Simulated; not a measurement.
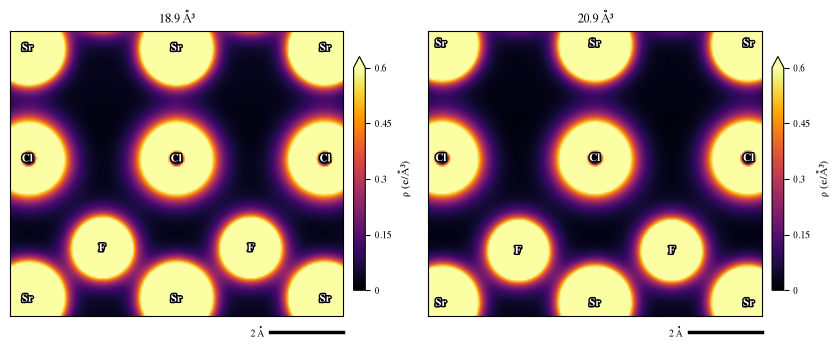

SrClF. The valence electron density of cells scaled evenly to different volumes (given per atom above each panel), on the (100) plane of each (indices in the axes of the cell below), at one length scale and on one colour scale.

Method: Kohn-Sham DFT of a periodic cell, PBE, built-in PAW.

The density is the valence pseudo-density of a PAW calculation; it isn't the true density close to the nuclei.

The largest cell:

```cif
data_structure
_symmetry_space_group_name_H-M 'P 1'
_symmetry_Int_Tables_number 1
_cell_length_a 4.2068
_cell_length_b 4.2068
_cell_length_c 7.0944
_cell_angle_alpha 90.000
_cell_angle_beta 90.000
_cell_angle_gamma 90.000
_cell_volume 125.55
loop_
_atom_site_label
_atom_site_type_symbol
_atom_site_fract_x
_atom_site_fract_y
_atom_site_fract_z
_atom_site_occupancy
Sr1 Sr 0.00000 0.50000 0.79850 1
Sr2 Sr 0.50000 0.00000 0.20150 1
Cl1 Cl 0.00000 0.50000 0.35710 1
Cl2 Cl 0.50000 0.00000 0.64290 1
F1 F 0.50000 0.50000 0.00000 1
F2 F 0.00000 0.00000 0.00000 1
```

| volume (Å³/atom) | Sr–F contact in the plane (Å) | ρ at its midpoint (e/Å³) | pressure (GPa) | gap on the mesh (eV) | 
| --- | --- | --- | --- | --- |
| 18.95 | 2.461 | 0.252 | 4.4 | 5.88 | 
| 19.35 | 2.478 | ? | ? | ? | 
| 20.93 | 2.543 | 0.206 | −1.3 | 5.84 | 

**What values belong in the row with question marks?**

Over the known rows ln ρ falls by 2.46 per Å of Sr–F distance (the line through the two), which gives 0.242 e/Å³ at 2.478 Å; the calculation gives 0.241 e/Å³. For the pressure, a straight line in volume between the neighbouring rows gives 3.2 GPa; the calculation gives 3.0. For the gap on the mesh, a straight line in volume between the neighbouring rows gives 5.87 eV; the calculation gives 5.90.

Time and hardware: 3 timed runs behind this (PBE single point; inputs of 6 atoms) took 4.6 to 4.7 s of wall time each, on 2 threads of Arm Neoverse V1. Launch command: `dft run input.yaml --threads 2 --pin off --max-ram 5120MiB --backend cpu --events-out ev --progress --plain --runs-dir out`. The hosts were shared, so the times are rough. The program was a development build.
